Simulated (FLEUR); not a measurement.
# TmAs: 7 runs along one coordinate

System: TmAs (Fm-3m, 2 atoms in the cell).
Method: Kohn-Sham DFT of a periodic cell, PBE, all-electron, spin-polarised (FLEUR MaX-R8.1 (later development tree)).

The 7 runs differ only in the geometry, by an even scaling of the cell at fixed fractional positions. The structure derives from an entry of the Crystallography Open Database.

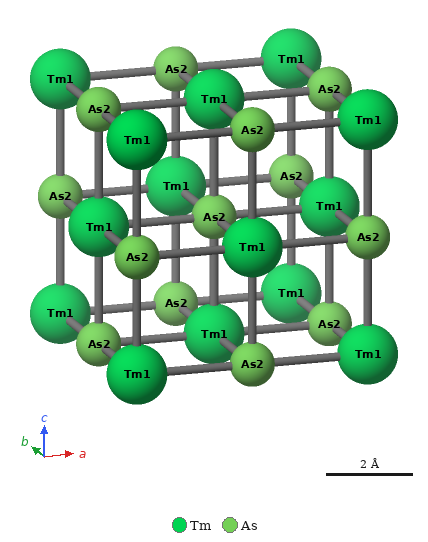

Figure 1. The structure of run 4 (ball-and-stick view of the cell 4 times as large as that of the calculation, set on its symmetry axes, seen slightly off an axis; atoms are numbered from 1 in the order of the input).

### Input of run 4
```
<?xml version="1.0" encoding="UTF-8" standalone="no"?>
<fleurInput fleurInputVersion="0.39">
   <comment>
      TmAs                                                                                                
   </comment>
   <calculationSetup>
      <cutoffs Kmax="3.8" Gmax="11.8" GmaxXC="11.8" numbands="0"/>
      <scfLoop itmax="60" minDistance="0.00001" maxIterBroyd="15" imix="Anderson" alpha="0.05" precondParam="0.0" spinf="2.0" sdNocoIR="T"/>
      <coreElectrons ctail="T" frcor="F" kcrel="0" coretail_lmax="0"/>
      <xcFunctional name="pbe" relativisticCorrections="F"/>
      <magnetism jspins="2"/>
      <soc l_soc="F" theta="0.0" phi="0.0" spav="F"/>
      <expertModes spex="0" secvar="F"/>
      <geometryOptimization l_f="T" forcealpha="1.0" forcemix="BFGS" epsdisp="0.0005" epsforce="0.0002"/>
      <ldaU l_linMix="F" mixParam="0.05" spinf="1.0"/>
   </calculationSetup>
   <cell>
      <bzIntegration valenceElectrons="44.0" mode="hist" fermiSmearingEnergy="0.00183747">
         <kPointListSelection listName="default-1"/>
         <!-- k-points included here -->
         <xi:include xmlns:xi="http://www.w3.org/2001/XInclude" href="kpts.xml"> </xi:include>
      </bzIntegration>
      <!-- symmetry operations included here -->
      <xi:include xmlns:xi="http://www.w3.org/2001/XInclude" href="sym.xml"> </xi:include>
      <bulkLattice scale="1.0">
         <bravaisMatrix>
            <row-1>    0.0000000000000000     5.3961129487952997     5.3961129487952997</row-1>
            <row-2>    5.3961129487952997     0.0000000000000000     5.3961129487952997</row-2>
            <row-3>    5.3961129487952997     5.3961129487952997     0.0000000000000000</row-3>
         </bravaisMatrix>
      </bulkLattice>
   </cell>
   <atomSpecies>
      <species name="Thulium (T2.001" element="Tm" atomicNumber="69">
         <mtSphere radius="2.62" gridPoints="879" logIncrement="0.015"/>
         <atomicCutoffs lmax="11" lnonsphr="8"/>
         <electronConfig flipSpins="F">
            <coreConfig>(1s1/2) (2s1/2) (2p1/2) (2p3/2) (3s1/2) (3p1/2) (3p3/2) (4s1/2) (3d3/2) (3d5/2) (4p1/2) (4p3/2) (4d3/2) (4d5/2)</coreConfig>
            <valenceConfig>(5s1/2) (5p1/2) (5p3/2) (6s1/2) (4f5/2) (4f7/2)</valenceConfig>
            <stateOccupation state="(4f5/2)" spinUp="3.0" spinDown="2.5714285714286"/>
            <stateOccupation state="(4f7/2)" spinUp="4.0" spinDown="3.4285714285714"/>
         </electronConfig>
         <energyParameters s="6" p="5" d="5" f="4"/>
         <lo type="SCLO" l="0" n="5" eDeriv="0"/>
         <lo type="HELO" l="1" n="6" eDeriv="0"/>
         <lo type="HELO" l="1" n="6" eDeriv="1"/>
         <lo type="SCLO" l="2" n="5" eDeriv="2"/>
         <lo type="SCLO" l="3" n="4" eDeriv="2"/>
      </species>
      <species name="Arsenic (As)" element="As" atomicNumber="33">
         <mtSphere radius="2.23" gridPoints="761" logIncrement="0.016"/>
         <atomicCutoffs lmax="9" lnonsphr="7"/>
         <electronConfig flipSpins="F">
            <coreConfig>(1s1/2) (2s1/2) (2p1/2) (2p3/2) (3s1/2)</coreConfig>
            <valenceConfig>(3p1/2) (3p3/2) (4s1/2) (3d3/2) (3d5/2) (4p1/2) (4p3/2)</valenceConfig>
            <stateOccupation state="(4p1/2)" spinUp="0.500000" spinDown="0.500000"/>
            <stateOccupation state="(4p3/2)" spinUp="1.000000" spinDown="1.000000"/>
         </electronConfig>
         <energyParameters s="4" p="4" d="3" f="4"/>
         <lo type="SCLO" l="1" n="3" eDeriv="0"/>
         <lo type="SCLO" l="1" n="3" eDeriv="1"/>
         <lo type="HELO" l="2" n="4" eDeriv="0"/>
         <lo type="HELO" l="2" n="4" eDeriv="1"/>
         <lo type="SCLO" l="0" n="4" eDeriv="2"/>
         <lo type="SCLO" l="3" n="4" eDeriv="2"/>
      </species>
   </atomSpecies>
   <atomGroups>
      <atomGroup species="Thulium (T2.001">
         <relPos label="                   1">.0000000000 .0000000000 .0000000000</relPos>
         <force calculate="T" relaxXYZ="TTT"/>
      </atomGroup>
      <atomGroup species="Arsenic (As)">
         <relPos label="                   2">1.000/2.000 1.000/2.000 1.000/2.000</relPos>
         <force calculate="T" relaxXYZ="TTT"/>
      </atomGroup>
   </atomGroups>
   <output dos="F" band="F" slice="F">
      <checks vchk="F" cdinf="F"/>
      <bandDOS minEnergy="-.5*Htr" maxEnergy="0.5*Htr" sigma="0.015" storeEVData="T"/>
      <vacuumDOS vacdos="F" integ="F" star="F" nstars="0" locx1="0.0" locy1="0.0" locx2="0.0" locy2="0.0" nstm="0" tworkf="0.0"/>
      <unfoldingBand unfoldBand="F" supercellX="1" supercellY="1" supercellZ="1"/>
      <plotting iplot="0" polar="F">
         <plot TwoD="T" vec1="  1.0  0.0  0.0" vec2="  0.0  1.0  0.0" vec3="  0.0  0.0  1.0" zero="  0.0  0.0  0.0" file="plot"/>
      </plotting>
      <chargeDensitySlicing numkpt="0" minEigenval="0.0" maxEigenval="0.0" nnne="0" pallst="F"/>
      <specialOutput eonly="F"/>
      <moessbauerParams electricFieldGradient="T" isomerShift="T" coreHyperfine="T" valenceHyperfine="T"/>
      <magneticCircularDichroism mcd="F" energyLo="-10.0" energyUp="0.0"/>
   </output>
  <!-- We include the file relax.xml here to enable relaxations (see documentation) -->
  <xi:include xmlns:xi="http://www.w3.org/2001/XInclude" href="relax.xml"> <xi:fallback/> </xi:include>
</fleurInput>
```

Command:
```bash
inpgen -f crystal.txt -profile fastHighL; fleur_MPI
```

Run 5 has the same physical settings and fractional positions; its lattice vectors (Å) are:
```
   0.000000    2.874411    2.874411
   2.874411    0.000000    2.874411
   2.874411    2.874411    0.000000
```

### Results, with one run withheld

| run | volume per atom (Å³) | free energy per atom, from the lowest run given (meV) |
| --- | --- | --- |
| 1 | 21.886 | 64.44 |
| 2 | 22.352 | 42.31 |
| 3 | 22.818 | 25.68 |
| 4 | 23.283 | 13.12 |
| 5 | 23.749 | ? |
| 6 | 24.215 | 0.61 |
| 7 | 24.680 | 0.00 |

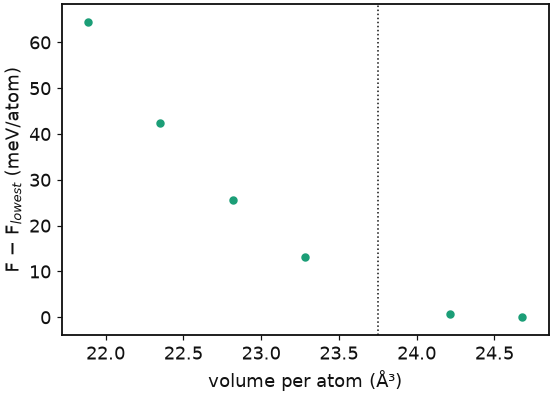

Figure 2. Free energy per atom of the runs given; the dotted line marks run 5.

Estimate the energy of run 5 from the others.

A cubic polynomial in V^(−2/3) (the Birch–Murnaghan form), fitted to the 6 runs given, misses them by at most 0.17 meV per atom. With x = V^(−2/3) − 0.12304 Å⁻², it reads F = 15.744 + 6831.6 x + 7.2015e+05 x² − 2.6881e+06 x³ (meV per atom). At run 5 it gives 4.95 meV per atom, and the run itself gives 5.08. The fit has its minimum at 24.540 Å³ per atom, where V d²F/dV² gives 61.6 GPa: the bulk modulus at this level, since symmetry fixes the shape and the positions.

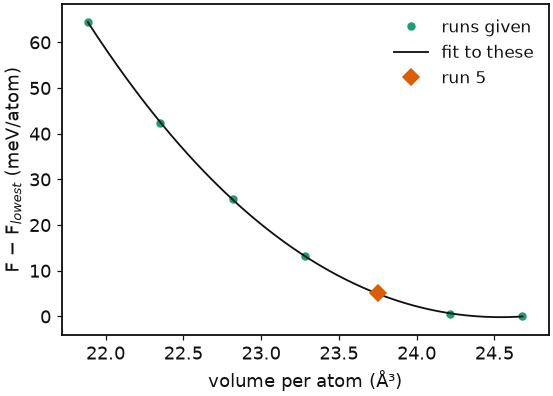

Figure 3. The fit and the withheld run.

### Output (run 5)
```
Welcome to FLEUR        (www.flapw.de)
      MaX-Release 8.1          (www.max-centre.eu)

 ========== k-point set info ==========
 Selected k-point list: default-1
 k-point list type: mesh
 8 x 8 x 8
 Number of k points: 29

 ------------Calculation Setup---------------------------
 Number of MPI-tasks      :            1
 Number of PE/node        :            1
 Number of OMP-threads    :            1
 Most efficient MPI parallelization for:
           1          29
 Additional eigenvalue parallelization possible
 Number of basis functions:          391
 Approximate size of matrices (H+S) per k-point:         0.002 GB
 --------------------------------------------------------

 Iteration:     1   Distance:      77.24628026 me/bohr^3

 Iteration:     2   Distance:      26.52698426 me/bohr^3

 Iteration:     3   Distance:      14.81830518 me/bohr^3

 Iteration:     4   Distance:      39.96275689 me/bohr^3

 Iteration:     5   Distance:      18.33132961 me/bohr^3

 Iteration:     6   Distance:      12.85792261 me/bohr^3

 Iteration:     7   Distance:       9.59944331 me/bohr^3

 Iteration:     8   Distance:       9.31566237 me/bohr^3

 Iteration:     9   Distance:       8.77889958 me/bohr^3

 Iteration:    10   Distance:      10.06729290 me/bohr^3

 Iteration:    11   Distance:       2.19942112 me/bohr^3

 Iteration:    12   Distance:       4.89354217 me/bohr^3

 Iteration:    13   Distance:       2.03491191 me/bohr^3

 Iteration:    14   Distance:       1.29996760 me/bohr^3

 Iteration:    15   Distance:       0.50273938 me/bohr^3

 Iteration:    16   Distance:       0.44929169 me/bohr^3

 Iteration:    17   Distance:       0.46690974 me/bohr^3

 Iteration:    18   Distance:       0.25264201 me/bohr^3

 Iteration:    19   Distance:       0.12941120 me/bohr^3

 Iteration:    20   Distance:       0.07617500 me/bohr^3

 Iteration:    21   Distance:       0.08815832 me/bohr^3

 Iteration:    22   Distance:       0.03044554 me/bohr^3

 Iteration:    23   Distance:       0.03395239 me/bohr^3

 Iteration:    24   Distance:       0.01026749 me/bohr^3

 Iteration:    25   Distance:       0.02088811 me/bohr^3

 Iteration:    26   Distance:       0.00217163 me/bohr^3

 Iteration:    27   Distance:       0.00133170 me/bohr^3

 Iteration:    28   Distance:       0.00048743 me/bohr^3

 Iteration:    29   Distance:       0.00011316 me/bohr^3

 Iteration:    30   Distance:       0.00011261 me/bohr^3

 Iteration:    31   Distance:       0.00011223 me/bohr^3

 Iteration:    32   Distance:       0.00011328 me/bohr^3

 Iteration:    33   Distance:       0.00000917 me/bohr^3

 ********************************************************************
 Run finished successfully
 Stop message:
   all done
 ********************************************************************
```

Wall-clock times with 2 atoms in the input: PBE equation of state (6 runs), 85 s to 1.8 min each; PBE single point, 3.3 min. They ran on one thread of Arm Neoverse V2. The times give a sense of scale, and aren't a controlled comparison. The hosts were shared with other jobs.
